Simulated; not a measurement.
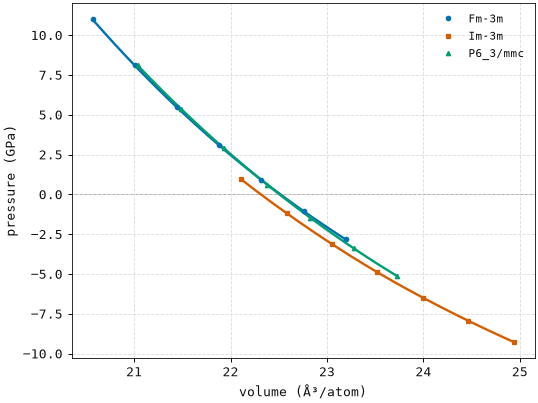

The plot gives the computed pressure against volume, with one curve for each structure, for Hf.

Computed with an electronic-structure code: all-electron LAPW DFT, no spin polarisation; energies at scaled volumes of the given cell, shape and fractions fixed, counted from the fit's minimum, third-order Birch-Murnaghan fit. Level: PBE.

```csv
setting,value
occupations,Fermi–Dirac
smearing width,0.05 eV
potentials,"all electron LAPW, scalar relativistic"
```

Settings that differ: Fm-3m: k mesh 10×10×10; Im-3m: k mesh 10×10×10; P6_3/mmc: k mesh 10×10×5.

Give the values behind the plot as a table.

Fm-3m:
| volume (Å³/atom) | pressure (GPa) |
| --- | --- |
| 20.57 | 10.99 |
| 21.01 | 8.10 |
| 21.44 | 5.47 |
| 21.88 | 3.08 |
| 22.32 | 0.91 |
| 22.76 | −1.05 |
| 23.20 | −2.83 |

Im-3m:
| volume (Å³/atom) | pressure (GPa) |
| --- | --- |
| 22.11 | 0.94 |
| 22.58 | −1.18 |
| 23.05 | −3.12 |
| 23.52 | −4.89 |
| 23.99 | −6.48 |
| 24.46 | −7.93 |
| 24.93 | −9.26 |

P6_3/mmc:
| volume (Å³/atom) | pressure (GPa) |
| --- | --- |
| 21.04 | 8.10 |
| 21.49 | 5.38 |
| 21.93 | 2.89 |
| 22.38 | 0.61 |
| 22.83 | −1.47 |
| 23.28 | −3.38 |
| 23.72 | −5.11 |

Time and hardware: 3 timed runs behind this (PBE equation of state) took 56 s to 2.4 min of wall time each, on one thread of various Arm Neoverse and Intel Xeon processors. The hosts were shared with other jobs. The program was a development build.
